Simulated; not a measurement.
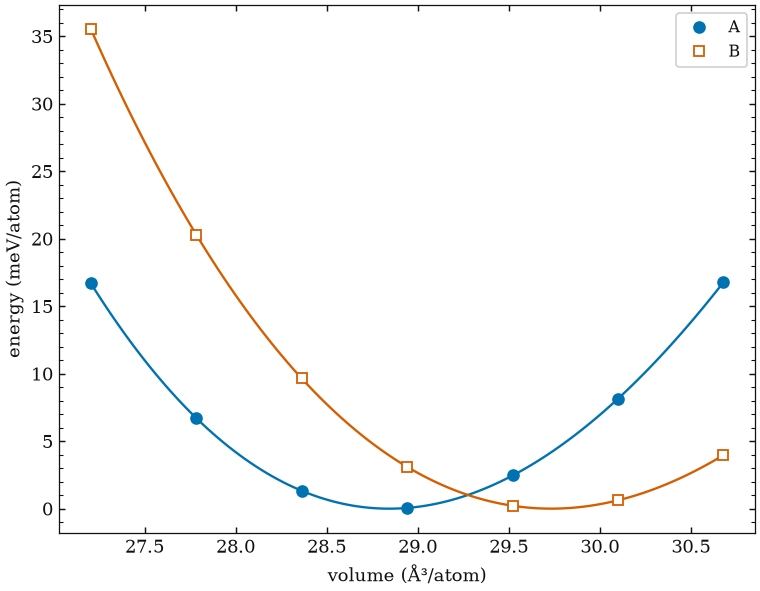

The figure compares two calculations of the energy against volume, each curve from its own zero. The first is for CdSe, space group F-43m (No. 216).

The cell holds 2 atoms.

How it was computed, with an electronic-structure code: plane-wave DFT, no spin polarisation; energies at scaled volumes of the given cell, shape and fractions fixed, counted from the fit's minimum, third-order Birch-Murnaghan fit. Level: r2SCAN.

```json
{"setting": "k mesh", "value": "8×8×8"}
{"setting": "occupations", "value": "Fermi–Dirac"}
{"setting": "smearing width", "value": "0.05 eV"}
{"setting": "potentials", "value": "built-in PAW"}
{"setting": "wave cutoff", "value": "500 eV"}
{"setting": "density cutoff", "value": "2000 eV"}
```

In the second, the level changes from r2SCAN to PBE. The second calculation uses wave cutoff 420.0 eV.

Q: Which of A and B is the second calculation, and what did the change do?

A: B. The equilibrium volume rises from 28.84 to 29.73 Å³/atom (+3.1 %) and the bulk modulus falls from 51.6 to 44.8 GPa (−13 %).

V0 and the bulk modulus come from third-order Birch–Murnaghan fits.

Wall times with 2 atoms in the input: PBE single point (7 runs), 1.4 to 2 s each; r2SCAN single point (7 runs), 4.1 to 6.3 s each; PBE equation of state, 11 s; r2SCAN equation of state, 34 s. They ran on 2 threads of Arm Neoverse V1. This isn't a like-for-like benchmark. The hosts were shared, and the program was a development build.
